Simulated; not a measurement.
**Energy of ScAl₃ along a shift of atoms along one path**

System: ScAl₃ (I4/mmm, 8 atoms in the cell).
Method: DFT PBEsol, scalar-relativistic, plane waves, PAW, no spin polarisation.

The 7 runs differ only in the geometry, by a shift of atoms along one path in a fixed cell. The shift s is measured from run 4: Al8 moves along the Cartesian direction (0.00, 0.00, −1.00), and Al3, Al4, Al5, Al6 and Al7 with it in fixed proportion. The structure derives from a Materials Project entry.

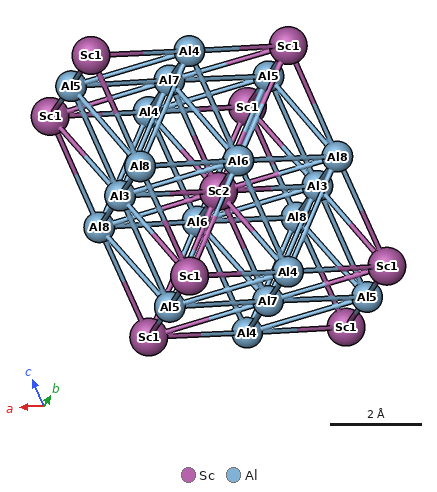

Figure 1. The structure of run 4 (ball-and-stick view of the cell of the calculation, seen at an oblique angle; atoms are numbered from 1 in the order of the input). An atom can appear more than once, as a periodic image.

### Input of run 4
```yaml
crystal:
  lattice:
    - [-4.0712986161, 0.0, -4.0712986161]
    - [0.0, -4.0712986161, -4.0712986161]
    - [-4.0712986161, -4.0712986161, 0.0]
  atoms:
    - { symbol: Sc, position: [0.0, 0.0, 0.0] }
    - { symbol: Sc, position: [0.5, 0.5, 0.5] }
    - { symbol: Al, position: [-0.0018421641, 0.5018421641, 0.5018421641] }
    - { symbol: Al, position: [0.5018421641, -0.0018421641, -0.0018421641] }
    - { symbol: Al, position: [-0.0018421641, 0.5018421641, -0.0018421641] }
    - { symbol: Al, position: [0.5018421641, -0.0018421641, 0.5018421641] }
    - { symbol: Al, position: [0.4963156719, 0.4963156719, 0.0036843281] }
    - { symbol: Al, position: [1.0036843281, 1.0036843281, 0.4963156719] }
basis:
  ecutwfc: 420
kpoints:
  mp_grid: { grid: [10, 10, 10] }
hamiltonian:
  xc: pbesol
scf:
  occupations: { method: gaussian, width: 0.15 }
output:
  forces: true
  stress: true
  eigenvalues: true
```

Command:
```bash
dft run input.yaml --threads 2 --pin off --max-ram 5120MiB --backend cpu --events-out ev --progress --plain --runs-dir out
```

Run 3 differs from it as follows:
```diff
-    - { symbol: Al, position: [-0.0018421641, 0.5018421641, 0.5018421641] }
-    - { symbol: Al, position: [0.5018421641, -0.0018421641, -0.0018421641] }
-    - { symbol: Al, position: [-0.0018421641, 0.5018421641, -0.0018421641] }
-    - { symbol: Al, position: [0.5018421641, -0.0018421641, 0.5018421641] }
-    - { symbol: Al, position: [0.4963156719, 0.4963156719, 0.0036843281] }
-    - { symbol: Al, position: [1.0036843281, 1.0036843281, 0.4963156719] }
+    - { symbol: Al, position: [-0.000921082, 0.500921082, 0.500921082] }
+    - { symbol: Al, position: [0.500921082, -0.000921082, -0.000921082] }
+    - { symbol: Al, position: [-0.000921082, 0.500921082, -0.000921082] }
+    - { symbol: Al, position: [0.500921082, -0.000921082, 0.500921082] }
+    - { symbol: Al, position: [0.4981578359, 0.4981578359, 0.0018421641] }
+    - { symbol: Al, position: [1.0018421641, 1.0018421641, 0.4981578359] }
```

### Results, with one run withheld

| run | shift s of Al8 (Å) | free energy per atom, from the lowest run given (meV) | pressure (GPa) | force along the path (eV/Å) |
| --- | --- | --- | --- | --- |
| 1 | −0.1500 | 5.85 | 0.19 | 0.834 |
| 2 | −0.0900 | 1.17 | 0.05 | 0.416 |
| 3 | −0.0150 | ? | ? | ? |
| 4 | 0.0000 | 0.00 | 0.02 | −0.208 |
| 5 | 0.0150 | 0.49 | 0.03 | −0.312 |
| 6 | 0.0600 | 3.12 | 0.11 | −0.624 |
| 7 | 0.0750 | 4.39 | 0.15 | −0.729 |

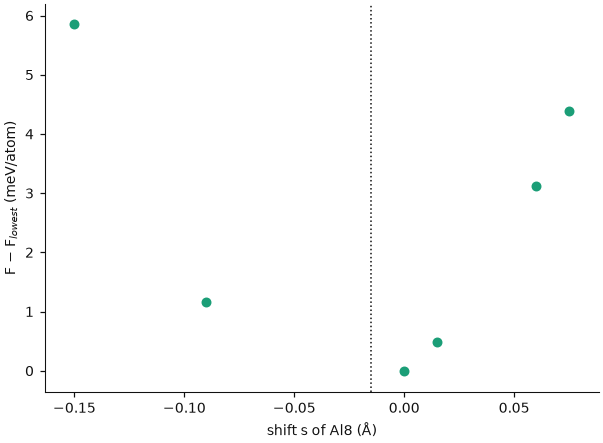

Figure 2. Free energy per atom of the runs given; the dotted line marks run 3.

What should run 3 give?

A cubic polynomial in the coordinate, fitted to the 6 runs given, misses them by under 0.01 meV per atom. With x = s + 0.0150, it reads F = −0.29182 + 13.01 x + 433.35 x² − 0.15765 x³ (meV per atom). At run 3 it gives −0.29 meV per atom, and the run itself gives −0.29. The slope of the fit gives a force −dF/ds of −0.104 eV/Å along the path (summed over the atoms that move), and the printed forces give −0.104 eV/Å. The fit has its minimum at s = −0.0300 Å.

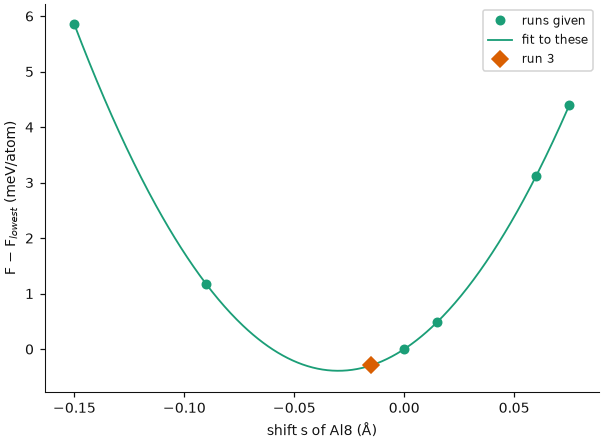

Figure 3. The fit and the withheld run.

### Output, shortened to warnings, some set-up lines, iterations and results (run 3)
```
Basis set: ecut = 420 eV, 2685 PW (Γ), exchange–correlation on 80×80×80 points (8 copies of the dense FFT grid, shifted against one another)
Symmetry: 16 space group operations
k-points: 102 of 1000
Initial density: superposition of atomic densities (neutral atoms: chi_scale 0, normalization atom), corrected by the library's trained network
[...]
SCF iter   1: F=—  HF=-7373.835273 eV  |F-HF|=—  |Δ(HF+E_count)|=         —  Δρ=3.21e-3  dr2=3.86e-2  ethr=1.77e-3  ⟨swp⟩=6.1  Hψ=14084  notcnv=0
SCF iter   2: F=—  HF=-7373.828291 eV  |F-HF|=—  |Δ(HF+E_count)|=   6.98e-3  Δρ=1.97e-3  dr2=1.09e-2  ethr=9.65e-5  ⟨swp⟩=1.0  Hψ=3672  notcnv=0
SCF iter   3: F=—  HF=-7373.825099 eV  |F-HF|=—  |Δ(HF+E_count)|=   3.19e-3  Δρ=5.80e-4  dr2=1.08e-3  ethr=2.73e-5  ⟨swp⟩=2.6  Hψ=4736  notcnv=0
SCF iter   4: F=—  HF=-7373.824842 eV  |F-HF|=—  |Δ(HF+E_count)|=   2.56e-4  Δρ=1.19e-4  dr2=2.33e-5  ethr=2.70e-6  ⟨swp⟩=2.0  Hψ=3611  notcnv=0
SCF iter   5: F=—  HF=-7373.824915 eV  |F-HF|=—  |Δ(HF+E_count)|=   7.30e-5  Δρ=2.89e-5  dr2=1.56e-6  ethr=5.83e-8  ⟨swp⟩=2.0  Hψ=3739  notcnv=0
SCF iter   6: F=-7373.824915 eV  HF=-7373.824915 eV  |F-HF|=1.26e-8  |Δ(HF+E_count)|=   2.03e-7  Δρ=3.54e-6  dr2=2.51e-8  ethr=2.50e-10  ⟨swp⟩=7.4  Hψ=12595  notcnv=0
SCF 1 converged in 6 iterations: F = -7373.824915 eV  dr2 = 2.51e-8
SCF converged after 6 iterations
Free energy (F): -7373.824915 eV
Harris-Foulkes:  -7373.824915 eV  (|F-HF|=1.26e-8)
Internal energy: -7373.797467 eV  (E = F + TS)
E sigma→0 (E₀):  -7373.811191 eV
Entropy (-TS):   -0.027448 eV (-3.431 meV/atom)
Fermi energy:    9.323026 eV
--- Per-component energies (eV) ---
  E_band       = -245.216680
  E_kinetic    = 667.919565
  E_local      = -2005.585709  (includes V_loc(G=0)·N_el)
  E_nonlocal   = 232.509939
  E_hartree    = 776.802469
  E_xc         = -446.828607
  E_vxc        = -437.049555  (∫ρ·V_xc dr)
  E_paw        = -4594.584051  (= ΣΔE_a)
  E_vpaw       = -256.610885  (= ΣTr[D̂ρ^β])
  E_aug_tail   = 0.000003  (compensation charges beyond the density's cutoff)
  E_ewald      = -2004.403960
  E_core_change = 0.372884  (= ΣΔE_core)
  E_smearing   = -0.027448  (= −TS)
  E_closure    = -0.000000  (closes the sum)
  Σ components = -7373.824915   (vs F -7373.824915, Δ=0.00e0)
--- Forces (eV/Å), atoms counted from 1 ---
  atom   1  Sc    -0.00000000     0.00000000     0.00000000
  atom   2  Sc     0.00000000    -0.00000000     0.00000000
  atom   3  Al     0.00000000     0.01731987     0.00000000
  atom   4  Al     0.00000000    -0.01731987     0.00000000
  atom   5  Al    -0.01731987     0.00000000     0.00000000
  atom   6  Al     0.01731987     0.00000000     0.00000000
  atom   7  Al     0.00000000     0.00000000    -0.03460220
  atom   8  Al     0.00000000     0.00000000     0.03460220
  max |Σ_I F_I| component: 1.39e-17 eV/Å
--- Stress (GPa, compression-positive) ---
        0.011371       0.000000       0.000000
        0.000000       0.011371       0.000000
        0.000000       0.000000       0.006458
  P = ⅓ Tr σ = 0.0097 GPa (0.097 kbar)
```

Timing: 7 timed runs behind this (PBEsol single point; inputs of 8 atoms) took 11 s of wall time each, on 2 threads of Arm Neoverse V2. The hosts were shared with other jobs. The program was a development build.
